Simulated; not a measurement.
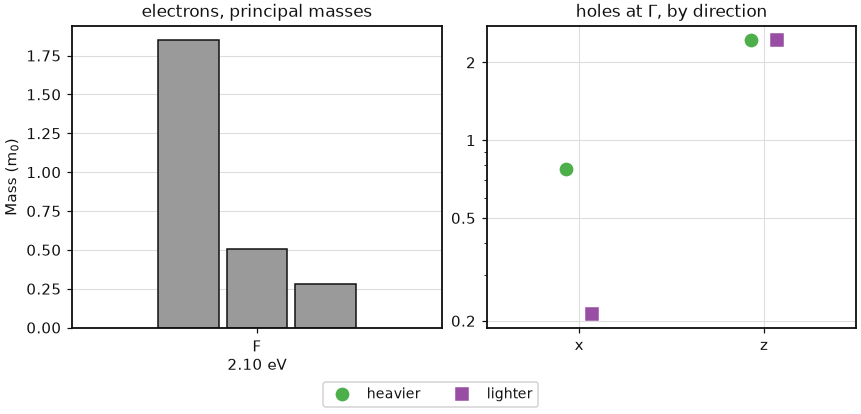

Effective masses at the band extrema of KLuS2, space group R-3m (No. 166), 4 atoms in the primitive cell, in a cell relaxed beforehand (a = 3.910 Å, c = 21.697 Å (hexagonal axes)), in units of the free-electron mass, from finite differences of the levels. Left, the three principal masses of each conduction valley, with its energy above the valence top; right, the masses of the bands that meet at the valence top.

PBEsol, built-in PAW set, no spin polarisation, no spin-orbit coupling, 8×8×8 k mesh, 420 eV cutoff, fixed occupations.

> What are the masses of the lowest valley?

It lies at F, 2.10 eV above the valence top, with principal masses 1.85, 0.505 and 0.278. Its 3 equivalent valleys give a density-of-states mass N^(2/3) (m1 m2 m3)^(1/3) = 1.33.

> How do the hole masses depend on direction?

Along x (in the plane) 0.771 and 0.213; along z (along c) 2.45 and 2.45.

Not shown: a further valence band at Γ, 0.355 eV under the top.

Spin-orbit coupling is left out, which matters for Lu. The PAW data sets were made with another functional. LDA, GGA and most meta-GGA functionals understate gaps. Semilocal functionals put the filled 4f levels of Lu too high. Without spin-orbit coupling the bands that meet at the top aren't the heavy and light holes of experiment. An understated gap makes light masses too light.

Cost: the run behind this (4 atoms in its input) took 2.9 s of wall time on 2 threads of Intel Xeon 6975P-C (Granite Rapids), with a peak memory of 0.41 GiB. The command was `dft run input.yaml --threads 2 --pin off --max-ram 6144MiB --backend cpu --events-out ev --progress --plain --runs-dir out`. The host was shared, and the program was a development build.
